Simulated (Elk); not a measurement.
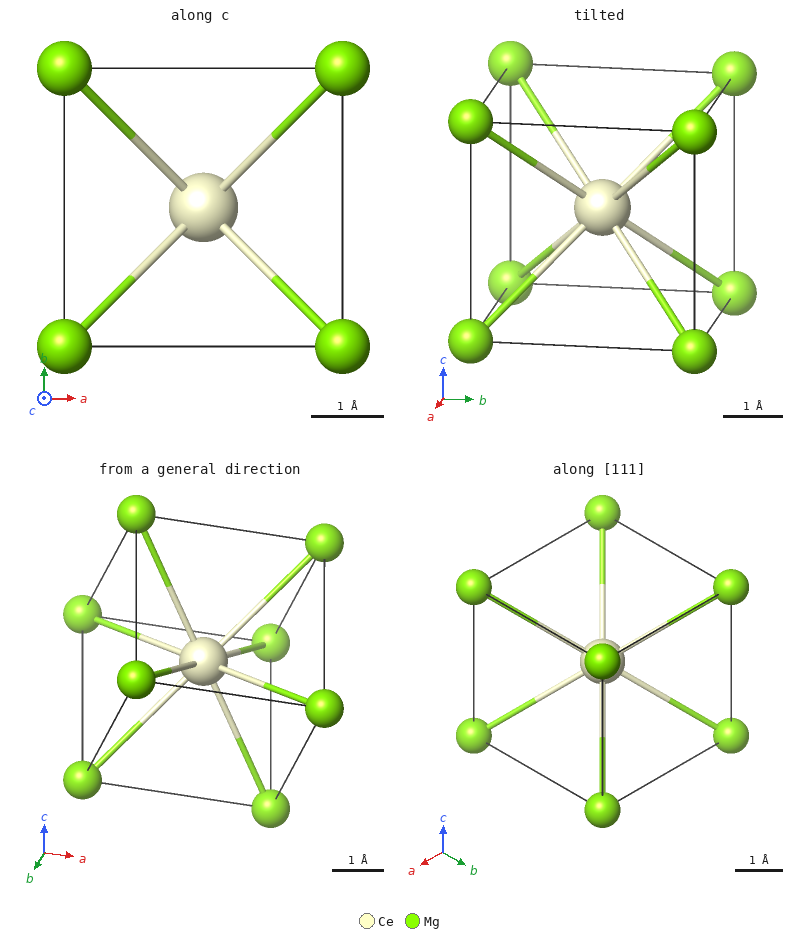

Ball-and-stick drawing of the structure, looking along the c axis, slightly off an axis, from a general direction and along [111]. The edges of the conventional unit cell are marked.

Pairs joined by sticks: Ce–Mg up to 3.78 Å (cut-off distances).

What composition does the cell have?

Answer. CeMg. The cell holds 1 Ce, 1 Mg, counting shared atoms by their share.

Which Bravais lattice does it have?

Answer. Primitive cubic.

State the space group and its number.

Answer. Pm-3m (No. 221), with Ce on 1b and Mg on 1a.

What structure family is shown?

Answer. Caesium chloride (CsCl, B2) type.

What is Ce bonded to?

Answer. Eight Mg in a cubic arrangement at about 3.4 Å.

What kind of network do the bonds form?

Answer. The bonds build a three-dimensional framework.

It goes back to a structure as deposited in the Crystallography Open Database. Earlier steps of the study may have refined or changed the cell and positions. It was run through Elk as a DFT input.

Time and hardware: the Elk run behind this (2 atoms in its input) took 2.3 min on one thread (processor not recorded). Launch command: `OMP_NUM_THREADS=1 elk`.
